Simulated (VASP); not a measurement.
**Ru (slab): density, localisation and related maps**

Input file:

```
PREC = Accurate ; ENCUT = 520
EDIFF = 1E-7 ; ISMEAR = 0
SIGMA = 0.1 ; LREAL = False
LASPH = True ; NELM = 100
ALGO = Normal ; ISIF = 2
LWAVE = False ; LCHARG = True
LDIPOL = True ; IDIPOL = 3
DIPOL = 0.5 0.5 0.499 ; GGA = PS
LELF = True ; LVHAR = True
LVACPOTAV = True ; NBANDS = 36
```

Run with:

```sh
cat potpaw_PBE.64/Ru_pv/POTCAR > POTCAR
mpirun -np 1 vasp_std > vasp.out
```

Not relaxed (largest force 0.7 eV/Å).

Computed with Kohn-Sham DFT of a periodic cell, PBEsol, VASP PAW PBE potentials, recommended (VASP).

In a PAW calculation such maps are meaningful between the atoms, not at the nuclei.

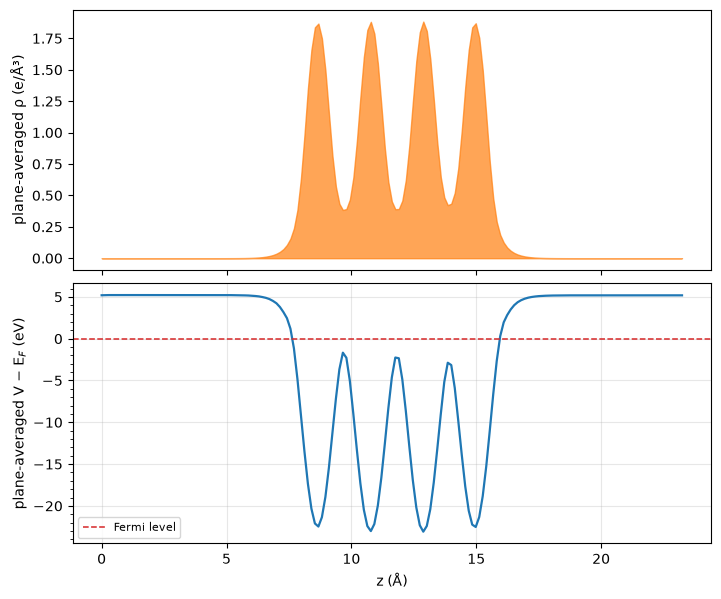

Figure 1. Plane average of the electrostatic potential energy of an electron and of the valence pseudo-density across the slab.

**How far above the Fermi level of the calculation is the vacuum level?**

5.2 eV.

**What are the slab's thickness and the vacuum gap?**

The outermost nuclei are 6.3 Å apart, in 4 atomic planes; the rest of the cell's height, 17.1 Å, is vacuum.

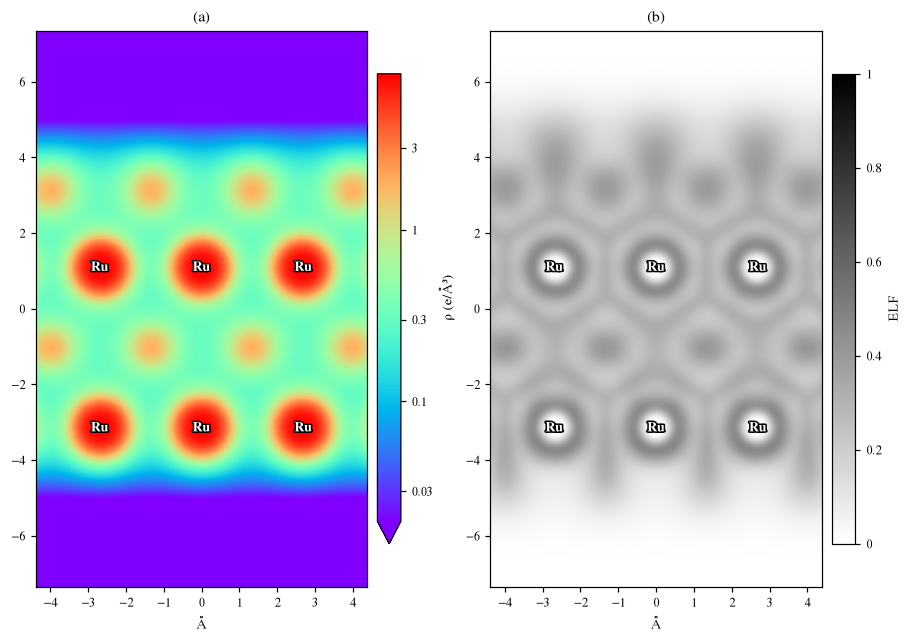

Figure 2. (a) valence pseudo-density; (b) ELF on the (010) plane of the calculation cell, a cut from vacuum to vacuum.

**What do the fields say about this system?**

Atoms in the plane: Ru.
Atoms just off the plane (Ru, 0.8 Å away) can leave unmarked features too.
Ru–Ru (2.69 Å): the density is about 0.4 e/Å³ at the midpoint; the ELF is about 0.30 at the midpoint.
The density dies away to nearly zero in the vacuum.
The features right at Ru lie inside the PAW spheres, where the map follows smoothed inner orbitals and isn't to be read closely.

Timing: the PBEsol single point behind this (4 atoms in its input) took 2.1 min of wall time on one MPI rank of Intel Xeon Platinum 8488C (Sapphire Rapids). The host was shared, so the time is rough.
